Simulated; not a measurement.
This input was run:

```
crystal:
  lattice:
    - [2.9016586662, 0.0, 0.0]
    - [-1.4508293331, 6.4050584019, 0.0]
    - [0.0, 0.0, 26.3195413385]
  atoms:
    - { symbol: "N", position: [0.157067602, 0.314135204, 0.3229539562] }
    - { symbol: Ta, position: [0.7884811224, 0.5769622448, 0.3302724541] }
    - { symbol: "N", position: [0.4198946427, 0.8397892855, 0.3375909521] }
    - { symbol: Ta, position: [0.5769622447, 0.1539244895, 0.3741834417] }
    - { symbol: "N", position: [0.7340298468, 0.4680596935, 0.4107759314] }
    - { symbol: Ta, position: [0.3654433671, 0.7308867343, 0.4180944293] }
    - { symbol: "N", position: [0.9968568875, 0.993713775, 0.4254129273] }
    - { symbol: Ta, position: [0.1530563564, 0.3059272159, 0.4604908544] }
    - { symbol: "N", position: [0.3067625515, 0.6130445302, 0.501818803] }
    - { symbol: Ta, position: [0.9445659885, 0.8892228714, 0.5064248189] }
    - { symbol: "N", position: [0.5780529231, 0.156039491, 0.5115566447] }
    - { symbol: Ta, position: [0.7477721333, 0.4951352718, 0.5606124554] }
    - { symbol: "N", position: [0.899438564, 0.7991237771, 0.5871481545] }
    - { symbol: Ta, position: [0.525672443, 0.050738463, 0.5869366797] }
    - { symbol: "N", position: [0.1530601942, 0.3057388756, 0.5935184365] }
    - { symbol: C, position: [0.1530601942, 0.3057388756, 0.6497504194] }
basis:
  ecutwfc: 500
kpoints:
  mp_grid: { grid: [10, 5, 1] }
hamiltonian:
  xc: r2scan
scf:
  occupations: { method: gaussian, width: 0.1 }
output:
  forces: true
  eigenvalues: true
  write_density: true
  write_potential: true
  elf: true
  volumetric_format: npy
relax:
  adjacent_minimum: "off"
  f_tol: 0.03
  max_steps: 70
  constraints: [{ sites: [0, 1, 2, 3, 4, 5, 6] }]
efield:
  axis: 3
  dipole_correction: true
  ramp_width: 0.04
```

Launched with:
```bash
dft run input.yaml --threads 4 --pin off --max-ram 10240MiB --backend cpu --events-out ev --progress --plain --runs-dir out
```

What does the potential across the slab give for the work function?

The work function is 4.17 eV on the top face and 4.20 eV on the bottom face. The two vacuum levels nearly agree, so the slab has next to no dipole along its normal. The outermost atoms are 7.7 Å apart, which leaves 18.6 Å of vacuum in a cell 26.3 Å high.

The electron count is odd and the run has no spin polarisation, so a magnetic state may lie lower. Spin-orbit coupling is left out, which matters for Ta.

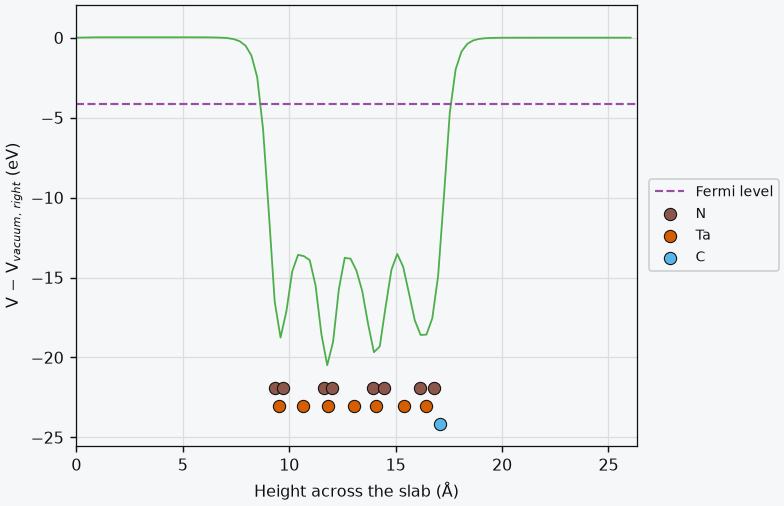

Plane-averaged electrostatic potential energy of an electron across the slab; circles at the bottom mark the heights of the atoms (positions after relaxation).

Cost: the r2SCAN relaxation behind this (16 atoms in its input) took 15 min on 4 threads of Intel Xeon 6975P-C (Granite Rapids), with a peak memory of 3.1 GiB. The host was shared, so the time is rough. The program was a development build.
